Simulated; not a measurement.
# Geometry relaxation of MgO (part 3 of 3)

The same run, continued: MgO (slab, 32 atoms in the cell); DFT PBE+D3(BJ), scalar-relativistic, plane waves, PAW, no spin polarisation; cutoff 420 eV, 3×3×1 k-mesh, Gaussian smearing of 0.05 eV. The structure derives from an entry of the Crystallography Open Database. The input holds or restrains some coordinates. It belongs to a series of runs on one base structure; here: clean slab, lower planes held.

**Output, continued**
```
  k-point 1: bands = ["-72.8553", "-72.8538", "-72.8524", "-72.8510", "-72.6381", "-72.6366", "-72.6352", "-72.6338", "-72.3094", "-72.3079", "-72.3064", "-72.3049", "-72.2644", "-72.2630", "-72.2616", "-72.2602", "-39.6864", "-39.6845", "-39.6825", "-39.6805", "-39.6012", "-39.5965", "-39.5923", "-39.5839", "-39.5698", "-39.5633", "-39.5571", "-39.5543", "-39.4699", "-39.4681", "-39.4660", "-39.4638", "-39.3850", "-39.3802", "-39.3761", "-39.3675", "-39.3534", "-39.3468", "-39.3406", "-39.3378",
      "-39.0992", "-39.0936", "-39.0906", "-39.0812", "-39.0765", "-39.0761", "-39.0761", "-39.0670", "-39.0658", "-39.0576", "-39.0513", "-39.0480", "-39.0404", "-39.0398", "-39.0346", "-39.0318", "-39.0206", "-39.0201", "-39.0199", "-39.0193", "-39.0158", "-39.0114", "-39.0046", "-39.0023", "-16.8857", "-16.4322", "-16.3833", "-16.0679", "-15.9655", "-15.9241", "-15.8582", "-15.8189", "-15.7772", "-15.7075", "-15.6467", "-15.6234", "-15.5225", "-15.4765", "-15.3820", "-15.2348",
      "-4.0600", "-4.0172", "-3.8817", "-3.7914", "-3.6958", "-3.6900", "-3.5862", "-3.5249", "-3.3602", "-3.3452", "-3.1861", "-3.0845", "-2.9359", "-2.8747", "-2.2311", "-2.1491", "-2.1195", "-2.0928", "-1.8282", "-1.6748", "-1.6179", "-1.4668", "-1.3965", "-1.3431", "-1.3122", "-1.2425", "-1.2142", "-1.1792", "-1.1711", "-1.1575", "-1.1191", "-1.1179", "-0.9161", "-0.9153", "-0.7653", "-0.7325", "-0.6670", "-0.6542", "-0.6533", "-0.6421",
      "-0.5510", "-0.5285", "-0.5157", "-0.3719", "-0.3028", "-0.2421", "-0.1939", "-0.0919", "3.8922", "4.3464", "5.1065", "5.5075", "5.5940", "6.2393", "6.5112", "6.7911", "6.9395", "7.2803", "7.5739", "7.6059", "7.6466", "7.7363", "8.0044", "8.0867", "8.1651", "8.4146", "8.5386", "8.5784", "9.2494", "9.2998", "9.3136", "9.4589", "9.6108", "9.6902", "9.6995", "9.7773", "9.8317", "9.9200", "10.0858", "10.1630"]
  k-point 2: bands = ["-72.8545", "-72.8531", "-72.8531", "-72.8517", "-72.6374", "-72.6359", "-72.6359", "-72.6345", "-72.3087", "-72.3072", "-72.3072", "-72.3057", "-72.2637", "-72.2623", "-72.2623", "-72.2609", "-39.6854", "-39.6835", "-39.6835", "-39.6815", "-39.5902", "-39.5902", "-39.5868", "-39.5852", "-39.5690", "-39.5673", "-39.5649", "-39.5649", "-39.4689", "-39.4670", "-39.4670", "-39.4648", "-39.3740", "-39.3740", "-39.3705", "-39.3688", "-39.3526", "-39.3509", "-39.3484", "-39.3484",
      "-39.0880", "-39.0880", "-39.0843", "-39.0815", "-39.0754", "-39.0739", "-39.0739", "-39.0685", "-39.0648", "-39.0624", "-39.0595", "-39.0595", "-39.0335", "-39.0335", "-39.0324", "-39.0321", "-39.0203", "-39.0195", "-39.0193", "-39.0193", "-39.0146", "-39.0145", "-39.0125", "-39.0125", "-16.7177", "-16.3112", "-16.3112", "-16.2526", "-16.0300", "-15.9795", "-15.9795", "-15.8093", "-15.7748", "-15.6468", "-15.6468", "-15.5842", "-15.5315", "-15.4539", "-15.4539", "-15.3101",
      "-3.6537", "-3.6537", "-3.5958", "-3.5958", "-3.4492", "-3.4360", "-3.3107", "-3.2843", "-3.0134", "-3.0134", "-2.9554", "-2.8970", "-2.8733", "-2.8733", "-2.6571", "-2.2344", "-2.0716", "-2.0716", "-2.0574", "-2.0421", "-1.8555", "-1.7514", "-1.7148", "-1.7148", "-1.5231", "-1.5058", "-1.3717", "-1.3717", "-1.3527", "-1.2799", "-1.0620", "-1.0216", "-1.0152", "-1.0152", "-0.8850", "-0.8850", "-0.8838", "-0.7623", "-0.7623", "-0.6729",
      "-0.6248", "-0.6248", "-0.5091", "-0.5046", "-0.4294", "-0.4089", "-0.4089", "-0.2280", "4.3642", "4.8400", "5.5377", "5.5377", "6.0156", "6.0372", "6.0372", "6.6313", "6.7539", "7.1312", "7.1538", "7.4086", "7.4086", "8.0286", "8.1070", "8.1070", "8.4441", "8.4441", "8.5306", "8.7444", "9.0448", "9.0448", "9.1228", "9.1228", "9.3845", "9.6690", "9.7305", "10.1065", "10.1065", "10.1741", "10.2424", "10.2726"]
--- Relaxed structure (4 steps of the walk, 4 accepted, 0 SCFs on fresh bases) ---
  F+E_penalty+E_count = -39909.42066269 eV   max|allowed force component| = 8.814e-3 eV/Å
  atoms:
    - { symbol: Mg, position: [0.25, 0.25, 0.3585581713000001] }
    - { symbol: Mg, position: [0.25, 0.75, 0.3585581713000001] }
    - { symbol: Mg, position: [0.75, 0.25, 0.3585581713000001] }
    - { symbol: Mg, position: [0.75, 0.75, 0.3585581713000001] }
    - { symbol: O, position: [0.5, 0.5, 0.3585581713000001] }
    - { symbol: O, position: [0.5, 0.0, 0.3585581713000001] }
    - { symbol: O, position: [0.0, 0.5, 0.3585581713000001] }
    - { symbol: O, position: [0.0, 0.0, 0.3585581713000001] }
    - { symbol: Mg, position: [0.5, 0.5, 0.45285272380000013] }
    - { symbol: Mg, position: [0.5, 0.0, 0.45285272380000013] }
    - { symbol: Mg, position: [0.0, 0.5, 0.45285272380000013] }
    - { symbol: Mg, position: [0.0, 0.0, 0.45285272380000013] }
    - { symbol: O, position: [0.75, 0.75, 0.45285272380000013] }
    - { symbol: O, position: [0.75, 0.25, 0.45285272380000013] }
    - { symbol: O, position: [0.25, 0.75, 0.45285272380000013] }
    - { symbol: O, position: [0.25, 0.25, 0.45285272380000013] }
    - { symbol: Mg, position: [0.75, 0.75, 0.5475441436385703] }
    - { symbol: Mg, position: [0.75, 0.25, 0.5475441436385703] }
    - { symbol: Mg, position: [0.25, 0.75, 0.5475441436385703] }
    - { symbol: Mg, position: [0.25, 0.25, 0.5475441436385703] }
    - { symbol: O, position: [9.825942694250723e-20, 4.160226280861492e-36, 0.5472821593021585] }
    - { symbol: O, position: [9.825942694250727e-20, 0.5, 0.5472821593021585] }
    - { symbol: O, position: [0.5, -2.765582522889881e-38, 0.5472821593021585] }
    - { symbol: O, position: [0.5, 0.5, 0.5472821593021585] }
    - { symbol: Mg, position: [-1.506792120811325e-19, 1.0758906180476748e-34, 0.6412349876854664] }
    - { symbol: Mg, position: [-1.5067921208113258e-19, 0.5, 0.6412349876854664] }
    - { symbol: Mg, position: [0.5, -7.465492478932456e-35, 0.6412349876854664] }
    - { symbol: Mg, position: [0.5, 0.5, 0.6412349876854664] }
    - { symbol: O, position: [0.25, 0.25, 0.643490943693274] }
    - { symbol: O, position: [0.25, 0.75, 0.643490943693274] }
    - { symbol: O, position: [0.75, 0.25, 0.643490943693274] }
    - { symbol: O, position: [0.75, 0.75, 0.643490943693274] }
```

**Trajectory as extended XYZ (Å, eV, eV/Å), 3 of the 4 frames kept, from step=1 to step=4**
```
32
Lattice="5.9506 0.0000 0.0000 0.0000 5.9506 0.0000 0.0000 0.0000 22.3116" Properties=species:S:1:pos:R:3:forces:R:3 step=1 energy=-39909.36871
Mg    1.4877    1.4877    8.0000    0.0000   0.0000   0.4086
Mg    1.4877    4.4630    8.0000    0.0000   0.0000   0.4086
Mg    4.4630    1.4877    8.0000    0.0000   0.0000   0.4086
Mg    4.4630    4.4630    8.0000    0.0000   0.0000   0.4086
O     2.9753    2.9753    8.0000    0.0000   0.0000  -0.5342
O     2.9753    0.0000    8.0000    0.0000   0.0000  -0.5342
O     0.0000    2.9753    8.0000    0.0000   0.0000  -0.5342
O     0.0000    0.0000    8.0000    0.0000   0.0000  -0.5342
Mg    2.9753    2.9753   10.1039    0.0000   0.0000   0.0584
Mg    2.9753    0.0000   10.1039    0.0000   0.0000   0.0584
Mg    0.0000    2.9753   10.1039    0.0000   0.0000   0.0584
Mg    0.0000    0.0000   10.1039    0.0000   0.0000   0.0584
O     4.4630    4.4630   10.1039    0.0000   0.0000   0.0133
O     4.4630    1.4877   10.1039    0.0000   0.0000   0.0133
O     1.4877    4.4630   10.1039    0.0000   0.0000   0.0133
O     1.4877    1.4877   10.1039    0.0000   0.0000   0.0133
Mg    4.4630    4.4630   12.2077    0.0000   0.0000  -0.0584
Mg    4.4630    1.4877   12.2077    0.0000   0.0000  -0.0584
Mg    1.4877    4.4630   12.2077    0.0000   0.0000  -0.0584
Mg    1.4877    1.4877   12.2077    0.0000   0.0000  -0.0584
O     0.0000    0.0000   12.2077    0.0000   0.0000  -0.0132
O     0.0000    2.9753   12.2077    0.0000   0.0000  -0.0132
O     2.9753    0.0000   12.2077    0.0000   0.0000  -0.0132
O     2.9753    2.9753   12.2077    0.0000   0.0000  -0.0132
Mg    0.0000    0.0000   14.3116    0.0000   0.0000  -0.4087
Mg    0.0000    2.9753   14.3116    0.0000   0.0000  -0.4087
Mg    2.9753    0.0000   14.3116    0.0000   0.0000  -0.4087
Mg    2.9753    2.9753   14.3116    0.0000   0.0000  -0.4087
O     1.4877    1.4877   14.3116    0.0000   0.0000   0.5342
O     1.4877    4.4630   14.3116    0.0000   0.0000   0.5342
O     4.4630    1.4877   14.3116    0.0000   0.0000   0.5342
O     4.4630    4.4630   14.3116    0.0000   0.0000   0.5342
32
Lattice="5.9506 0.0000 0.0000 0.0000 5.9506 0.0000 0.0000 0.0000 22.3116" Properties=species:S:1:pos:R:3:forces:R:3 step=3 energy=-39909.42005
Mg    1.4877    1.4877    8.0000    0.0000   0.0000   0.4084
Mg    1.4877    4.4630    8.0000    0.0000   0.0000   0.4084
Mg    4.4630    1.4877    8.0000    0.0000   0.0000   0.4084
Mg    4.4630    4.4630    8.0000    0.0000   0.0000   0.4084
O     2.9753    2.9753    8.0000    0.0000   0.0000  -0.5344
O     2.9753    0.0000    8.0000    0.0000   0.0000  -0.5344
O     0.0000    2.9753    8.0000    0.0000   0.0000  -0.5344
O     0.0000    0.0000    8.0000    0.0000   0.0000  -0.5344
Mg    2.9753    2.9753   10.1039    0.0000   0.0000   0.0552
Mg    2.9753    0.0000   10.1039    0.0000   0.0000   0.0552
Mg    0.0000    2.9753   10.1039    0.0000   0.0000   0.0552
Mg    0.0000    0.0000   10.1039    0.0000   0.0000   0.0552
O     4.4630    4.4630   10.1039    0.0000   0.0000   0.0499
O     4.4630    1.4877   10.1039    0.0000   0.0000   0.0499
O     1.4877    4.4630   10.1039    0.0000   0.0000   0.0499
O     1.4877    1.4877   10.1039    0.0000   0.0000   0.0499
Mg    4.4630    4.4630   12.2161    0.0000   0.0000  -0.0315
Mg    4.4630    1.4877   12.2161    0.0000   0.0000  -0.0315
Mg    1.4877    4.4630   12.2161    0.0000   0.0000  -0.0315
Mg    1.4877    1.4877   12.2161    0.0000   0.0000  -0.0315
O     0.0000    0.0000   12.2080    0.0000   0.0000   0.0095
O     0.0000    2.9753   12.2080    0.0000   0.0000   0.0095
O     2.9753    0.0000   12.2080    0.0000   0.0000   0.0095
O     2.9753    2.9753   12.2080    0.0000   0.0000   0.0095
Mg    0.0000    0.0000   14.3007    0.0000   0.0000   0.0213
Mg    0.0000    2.9753   14.3007    0.0000   0.0000   0.0213
Mg    2.9753    0.0000   14.3007    0.0000   0.0000   0.0213
Mg    2.9753    2.9753   14.3007    0.0000   0.0000   0.0213
O     1.4877    1.4877   14.3518    0.0000   0.0000   0.0214
O     1.4877    4.4630   14.3518    0.0000   0.0000   0.0214
O     4.4630    1.4877   14.3518    0.0000   0.0000   0.0214
O     4.4630    4.4630   14.3518    0.0000   0.0000   0.0214
32
Lattice="5.9506 0.0000 0.0000 0.0000 5.9506 0.0000 0.0000 0.0000 22.3116" Properties=species:S:1:pos:R:3:forces:R:3 step=4 energy=-39909.42066
Mg    1.4877    1.4877    8.0000    0.0000   0.0000   0.4081
Mg    1.4877    4.4630    8.0000    0.0000   0.0000   0.4081
Mg    4.4630    1.4877    8.0000    0.0000   0.0000   0.4081
Mg    4.4630    4.4630    8.0000    0.0000   0.0000   0.4081
O     2.9753    2.9753    8.0000    0.0000   0.0000  -0.5343
O     2.9753    0.0000    8.0000    0.0000   0.0000  -0.5343
O     0.0000    2.9753    8.0000    0.0000   0.0000  -0.5343
O     0.0000    0.0000    8.0000    0.0000   0.0000  -0.5343
Mg    2.9753    2.9753   10.1039    0.0000   0.0000   0.0665
Mg    2.9753    0.0000   10.1039    0.0000   0.0000   0.0665
Mg    0.0000    2.9753   10.1039    0.0000   0.0000   0.0665
Mg    0.0000    0.0000   10.1039    0.0000   0.0000   0.0665
O     4.4630    4.4630   10.1039    0.0000   0.0000   0.0519
O     4.4630    1.4877   10.1039    0.0000   0.0000   0.0519
O     1.4877    4.4630   10.1039    0.0000   0.0000   0.0519
O     1.4877    1.4877   10.1039    0.0000   0.0000   0.0519
Mg    4.4630    4.4630   12.2166    0.0000   0.0000   0.0035
Mg    4.4630    1.4877   12.2166    0.0000   0.0000   0.0035
Mg    1.4877    4.4630   12.2166    0.0000   0.0000   0.0035
Mg    1.4877    1.4877   12.2166    0.0000   0.0000   0.0035
O     0.0000    0.0000   12.2107    0.0000   0.0000  -0.0063
O     0.0000    2.9753   12.2107    0.0000   0.0000  -0.0063
O     2.9753    0.0000   12.2107    0.0000   0.0000  -0.0063
O     2.9753    2.9753   12.2107    0.0000   0.0000  -0.0063
Mg    0.0000    0.0000   14.3070    0.0000   0.0000   0.0018
Mg    0.0000    2.9753   14.3070    0.0000   0.0000   0.0018
Mg    2.9753    0.0000   14.3070    0.0000   0.0000   0.0018
Mg    2.9753    2.9753   14.3070    0.0000   0.0000   0.0018
O     1.4877    1.4877   14.3573    0.0000   0.0000   0.0088
O     1.4877    4.4630   14.3573    0.0000   0.0000   0.0088
O     4.4630    1.4877   14.3573    0.0000   0.0000   0.0088
O     4.4630    4.4630   14.3573    0.0000   0.0000   0.0088
```

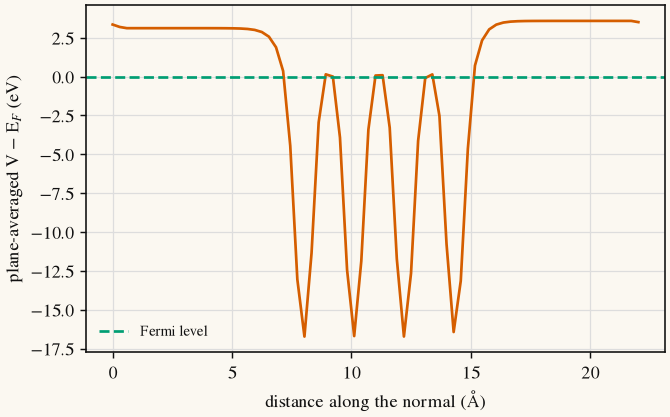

**Figure 1.** Plane average of the electrostatic potential energy of an electron across the cell, from the Fermi level. The vacuum level lies 3.59 eV above the Fermi level on the upper side and 3.12 eV on the lower.

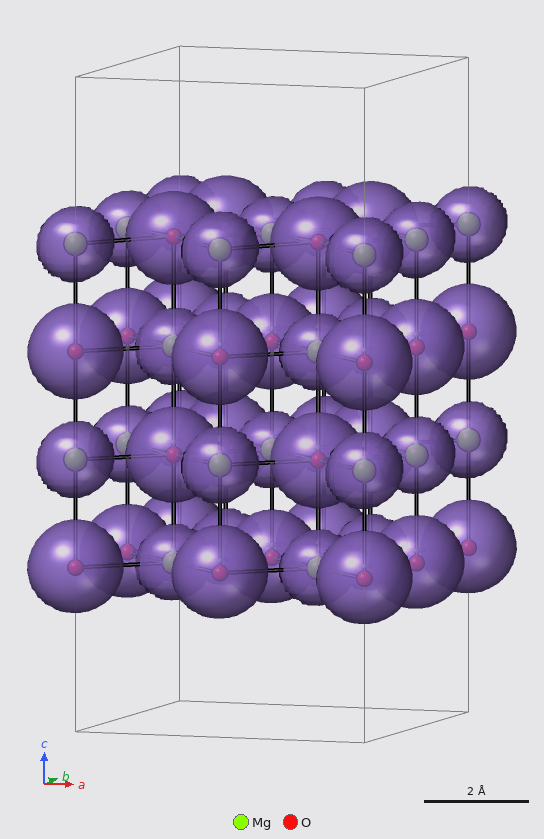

**Figure 2.** Isosurface of the valence pseudo-density at 0.5 e/Å³ (purple), seen slightly off an axis. Sticks mark near contacts. At this value the density breaks into separate islands; it holds about 85 % of the electrons treated as valence (semicore included). It is pinched off along the Mg–O (2.10 Å) and Mg–O (2.14 Å) contacts. On the grid the lowest density along these lines, outside the cores, is 0.29 e/Å³ (Mg–O, 2.10 Å) and 0.28 e/Å³ (Mg–O, 2.14 Å). The plotted fields are those of the smooth pseudo-waves, so they aren't physical inside the PAW spheres.

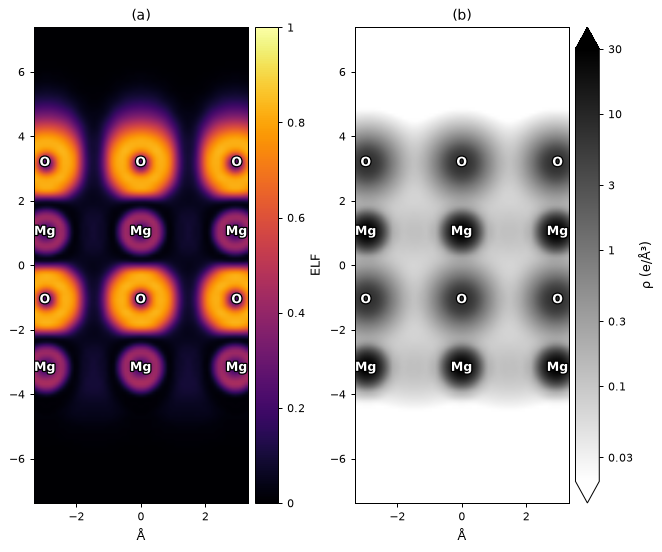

**Figure 3.** (a) ELF; (b) valence charge density (pseudo) on the (100) plane of the calculation cell, a cut from vacuum to vacuum. The plane passes through Mg and O nuclei. Mg–O (2.10 Å): the density is about 0.34 e/Å³ at the midpoint; the ELF is about 0.35 at the midpoint. Mg–O (2.14 Å): the density is about 0.33 e/Å³ at the midpoint; the ELF is about 0.35 at the midpoint. The density dies away to nearly zero in the vacuum.

**Summary**

- outcome: converged under the restraints of the input
- electrons treated: 256
- free energy: −39909.4207 eV
- vacuum level above the Fermi level, top face: 3.59 eV
- vacuum level above the Fermi level, bottom face: 3.12 eV
- Fermi energy: 1.639 eV
- gap on the k-point mesh: 3.37 eV
- final volume: 790.05 Å³
- vacuum level above the Fermi level (upper face): 3.59 eV
- largest force (length of the vector) at the end, held atoms and coordinates included: 0.534 eV/Å
- hardware: 4 threads of Arm Neoverse V2, 24 GiB of memory available, shared host
- wall time: 41 s (CPU time 2.7 min)
- peak memory: 1.7 GiB

The program warns: the exchange-correlation potential is rough where the density is thin.
